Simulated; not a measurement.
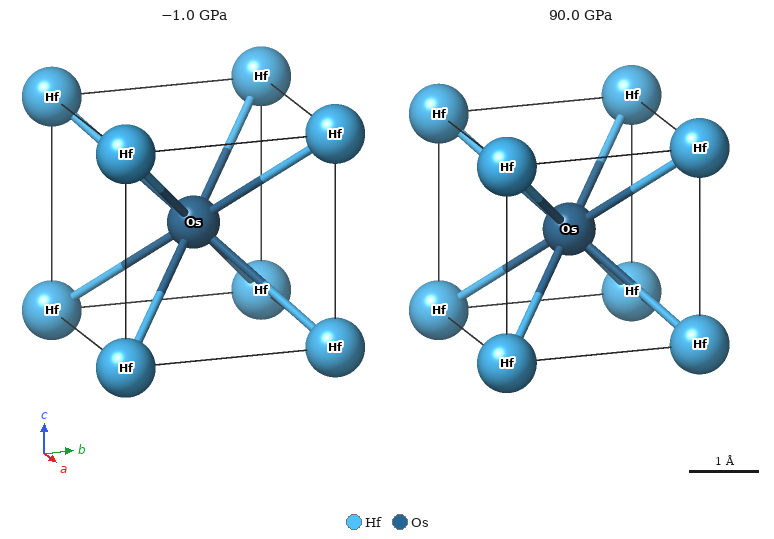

Crystalline HfOs (set up in Pm-3m), relaxed (cell and atoms) at several target pressures. The picture shows the first and the last member. The picture is a ball-and-stick view of the cell of the calculation, seen slightly off an axis.

Computed with an electronic-structure code: DFT PBE, scalar-relativistic, plane waves, PAW. Settings: plane-wave cutoff 420 eV; k-point mesh 14 × 14 × 14; occupations gaussian; smearing width 0.1 eV; no spin polarisation; cell and atoms relaxed; force threshold 0.008 eV/Å.

```csv
pressure (GPa),volume (Å³/atom),a (Å)
−1.0,17.413,3.266
0.0,17.333,3.261
1.0,17.257,3.256
4.0,17.031,3.242
12.0,16.509,3.208
25.0,?,?
50.0,14.758,3.090
90.0,13.576,3.006
```

> Estimate the missing row from the others, and compare with the calculation.

Murnaghan's form V = V₀(1 + B′P/B₀)^(−1/B′), with V₀ = 17.333 Å³ from the row at zero pressure, fits the other rows with B₀ = 226 GPa and B′ = 3.73 (largest miss 0.007 Å³). At 25.0 GPa it gives 17.333 × (1 + 3.73 × 25.0/226)^(−1/3.73) = 15.800 Å³ per atom. The calculation gives 15.799 Å³/atom (a = 3.161 Å). The estimate is 0.001 Å³/atom too high. From the first member to the last: Hf–Hf 3.266 → 3.006 Å, Hf–Os 2.828 → 2.603 Å.

The whole series:

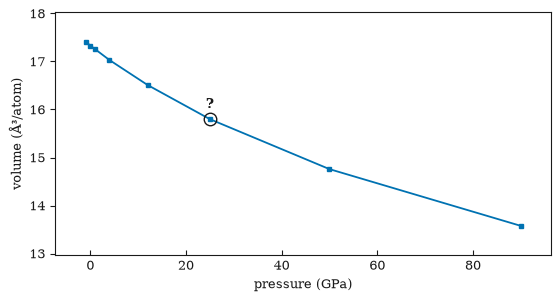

Time and hardware: 8 of the runs behind this (inputs of 2 atoms) needed 11 to 91 s of wall time each (median 20 s), on one thread of Intel Xeon at 2.5 GHz (Skylake/Cascade Lake), where recorded. Among them: PBE cell relaxation, 91 s. Some hosts were shared with other jobs. The program was a development build.
